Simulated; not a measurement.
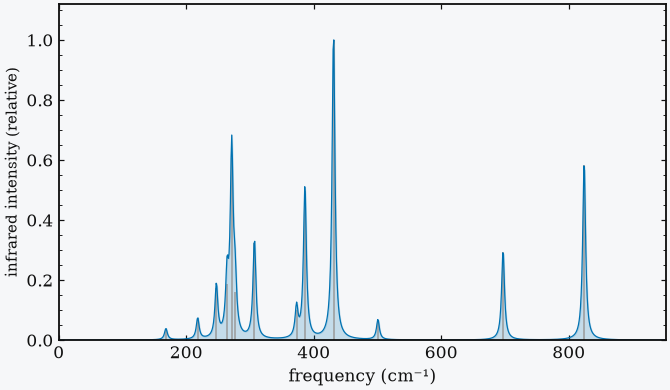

The figure shows the infrared spectrum of the zone-centre phonons for TiO₂, space group C2/m (No. 12). Lines are broadened by Lorentzians of 5.4 cm⁻¹ full width; the spectrum is scaled to its strongest line. These are zero-field (TO) frequencies; inactive modes don't show.

The given structure:
```yaml
crystal:
  lattice:
    - [6.07980, -1.86507, -0.00025]
    - [6.07980, 1.86507, -0.00025]
    - [-1.90547, 0.00000, 6.24874]
  atoms:
    - { symbol: Ti, position: [0.80494, 0.80494, 0.71634] }
    - { symbol: Ti, position: [0.10094, 0.10094, 0.70853] }
    - { symbol: Ti, position: [0.19506, 0.19506, 0.28366] }
    - { symbol: Ti, position: [0.89906, 0.89906, 0.29147] }
    - { symbol: O, position: [0.05829, 0.05829, 0.36992] }
    - { symbol: O, position: [0.63824, 0.63824, 0.70512] }
    - { symbol: O, position: [0.13371, 0.13371, 0.00345] }
    - { symbol: O, position: [0.94171, 0.94171, 0.63008] }
    - { symbol: O, position: [0.73620, 0.73620, 0.34818] }
    - { symbol: O, position: [0.86629, 0.86629, 0.99655] }
    - { symbol: O, position: [0.26380, 0.26380, 0.65182] }
    - { symbol: O, position: [0.36176, 0.36176, 0.29488] }
```

Computed with an electronic-structure code: perturbation theory at the zone centre of a relaxed insulator, optical modes (intensities summed over a level), dielectric tensors and Born charges, a negative frequency is imaginary, spin-unpolarised plane waves. Level: PBEsol.

- periodic directions: 3
- potentials: PAW
- wave cutoff: 420 eV
- k mesh: 6×6×4

Question: Which are the strongest infrared lines?

Answer: The strongest infrared line is at 431.0 cm⁻¹, followed by 271.3 (61 % of it), 824.1 (58 % of it) and 386.1 (50 % of it).

Keep in mind: empty bands loosely converged; reference bands not vouched for.

The computed values:

```tsv
frequency (cm⁻¹)	infrared ((debye/Å)²/amu)
119.3	0
139.9	0
152.8	0
168.2	5.72
183.9	0
185.8	0
218.0	10.7
221.3	0
243.9	0
247.3	26.7
264.1	29.1
271.3	94
276.5	24.7
279.9	0
307.0	50.2
348.5	0
364.0	0
373.1	15.5
386.1	77
388.7	0
427.9	0
431.0	155
433.1	0.267
456.7	0
469.1	0
500.7	10.2
542.0	0
592.2	0.125
623.3	0
639.1	0
696.9	45.4
824.1	90.3
835.1	0
```

The PBEsol phonon run behind this needed 2.9 min of wall time on one NVIDIA H100 GPU, with 2 threads of AMD EPYC 7R13 (Zen 3). The host was shared, and the program was a development build.
